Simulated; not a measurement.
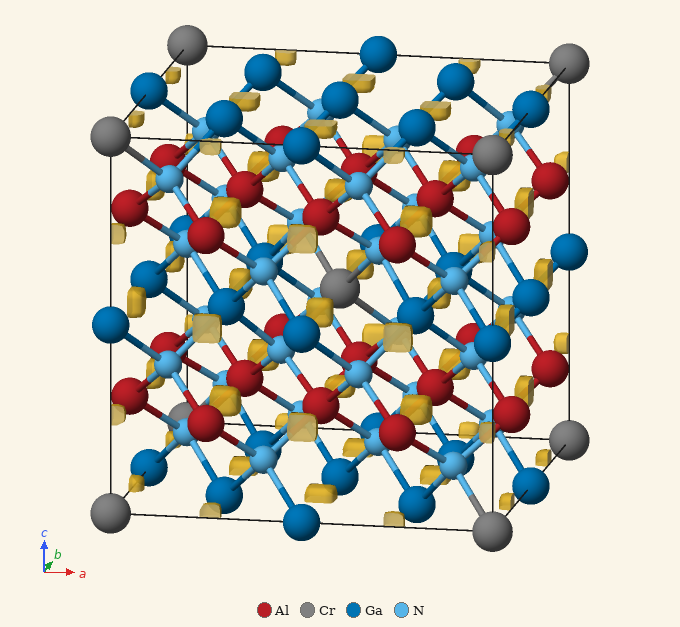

The yellow surface encloses the points that the centre of a probe sphere of radius 0.70 Å can occupy in Al₈CrGa₇N₁₆ (I-42m), computed on a grid of about 0.15 Å (1×1×1 cells shown, view slightly off an axis; pale faces close the region where the box cuts it).

The atoms' radii are covalent radii (Cordero): Al 1.21 Å, Cr 1.39 Å, Ga 1.22 Å, N 0.71 Å.

The cell is taken from coordinates from a relaxation in a fixed cell with the program, DFT PBE, scalar-relativistic, plane waves, PAW.

Space group I-42m (No. 121). a = 8.961 Å, b = 8.961 Å, c = 8.926 Å, α = 90.00°, β = 90.00°, γ = 90.00°
```
atom  site  symmetry       x       y       z
  Al   16j         1  0.2506  0.5000  0.2494
  Cr    2a      -42m  0.0000  0.0000  0.0000
  Ga    8i       ..m  0.7477  0.2523  0.5001
  Ga    4c      222.  0.0000  0.5000  0.0000
  Ga    2b      -42m  0.0000  0.0000  0.5000
   N    8i       ..m  0.3717  0.3717  0.3623
   N   16j         1  0.1241  0.6248  0.8695
   N    8i       ..m  0.1253  0.1253  0.3707
```

Q: Is the space open to the probe made of pockets or channels?

A: They are isolated pockets that do not connect across cells.

Q: What share of the cell can the probe's centre reach?

A: About 1.3 % of the volume (9.5 Å³ of 716.8 Å³).

Q: Give the largest included and the largest free sphere.

A: The largest sphere that fits anywhere has a diameter of 2.03 Å; the largest that can travel through the crystal, about 1.2 Å.

Q: How does the connectivity change as the probe shrinks?

A: Below a radius of about 0.62 Å the space forms a three-dimensional network. These are grid estimates, good to about 0.05 Å.

The PBE relaxation behind this (32 atoms in its input) took 79 s on 4 threads of Intel Xeon Platinum 8375C (Ice Lake), with a peak memory of 1.5 GiB. Launch command: `dft run input.yaml --threads 4 --pin off --max-ram 8192MiB --backend cpu --events-out ev --progress --plain --runs-dir out`. The host was shared, so the time is rough. The program was a development build.
